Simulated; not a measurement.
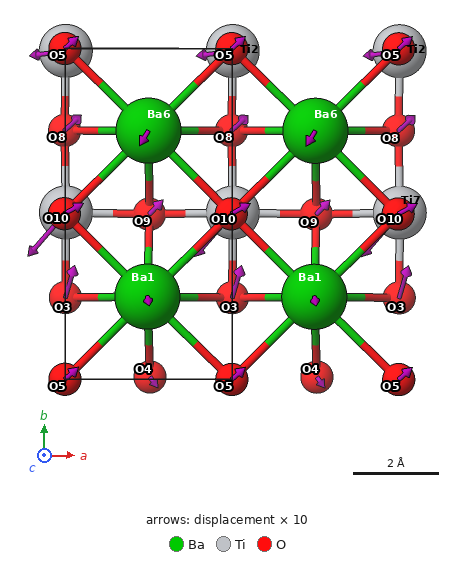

A relaxation of solid BaTiO3 (built on the database structure type). The starting structure is drawn; purple arrows show the displacements (the part carried along by the change of the cell is left out), 10 times their true length.

A ball-and-stick model of the cell of the calculation, repeated 2 × 1 × 1 with one cell outlined, seen along the c axis.

Case: shaken.

The calculation used DFT, PBEsol, plane waves, PAW.

Input file:
```yaml
crystal:
  lattice:
    - [3.9314699423, -0.0017815602, -0.0037522319]
    - [-0.0035631204, 7.7924393112, -0.0592399999]
    - [-0.003837788, -0.0302953766, 4.0198798574]
  atoms:
    - { symbol: Ba, position: [0.4918986412, 0.2498978692, 0.5704995594] }
    - { symbol: Ti, position: [0.0033079145, -0.0074030958, 0.0983570774] }
    - { symbol: O, position: [0.000808609, 0.247059016, 0.0474149804] }
    - { symbol: O, position: [0.5075728132, 0.0070288433, 0.0600920371] }
    - { symbol: O, position: [-0.0021181005, -0.0001890199, 0.5511672349] }
    - { symbol: Ba, position: [0.4988037573, 0.751759638, 0.5725920525] }
    - { symbol: Ti, position: [0.0041172664, 0.5042708494, 0.0981971087] }
    - { symbol: O, position: [-0.0037264734, 0.7520198539, 0.0749616109] }
    - { symbol: O, position: [0.5041642906, 0.4991865205, 0.0554251901] }
    - { symbol: O, position: [-0.0054831825, 0.500371744, 0.5521455777] }
kpoints:
  mp_grid: { grid: [4, 2, 4] }
hamiltonian:
  xc: pbesol
scf:
  occupations: { method: fermi_dirac, width: 0.05 }
relax:
  f_tol: 0.01
  cell: {}
  max_steps: 120
```

Run as
```bash
dft run input.yaml --threads 2 --pin off --max-ram 2211MiB --backend cpu --events-out ev --progress --plain --runs-dir out
```

### What did the optimiser do to the structure, and how much energy did it gain?

The energy falls by 0.255 eV per cell of the calculation in 9 accepted moves (12 points after the start). The largest force component goes from 1.9 to 0.00024 eV/Å. Pressure: 5.47 GPa at the start and 0.00 GPa at the end. The SCF was repeated 3 times at an unchanged geometry on a basis and grid sized afresh for the cell, which shifted the energy by 19.6 meV per cell of the calculation at most. The largest move relative to the cell is that of Ti7, 0.15 Å along [−2 −1 −1]. Largest moves by element: Ti 0.15 Å, O 0.10 Å, Ba 0.05 Å. The drawn cell changes as follows: a 3.931 → 3.992 Å (+1.5 %), b 7.793 → 7.982 Å (+2.4 %), c 4.020 → 3.993 Å (−0.7 %), α 90.9° → 90.2°, γ 90.1° → 89.8°; the volume changes by +3.3 %. Near-neighbour distances that change, for instance: Ti7–O8 1.935 → 2.125 Å, Ba6–Ti7 3.318 → 3.481 Å, Ti7–O9 1.974 → 2.126 Å, O5–Ba6 2.755 → 2.902 Å. Bond angles that change, for instance: O3–Ti7–O9 88.1° → 95.8°, O8–Ti7–O9 91.8° → 84.3°, Ba1–O3–Ti2 95.4° → 88.3°. The space group (tolerance 0.01 Å) goes from P1 (No. 1) to R3m (No. 160).

Cost: the PBEsol relaxation behind this (10 atoms in its input) took 20 s of wall time on 2 threads of AMD EPYC 9R45 (Zen 5), with a peak memory of 0.5 GiB. The host was shared, so the time is rough. The program was a development build.
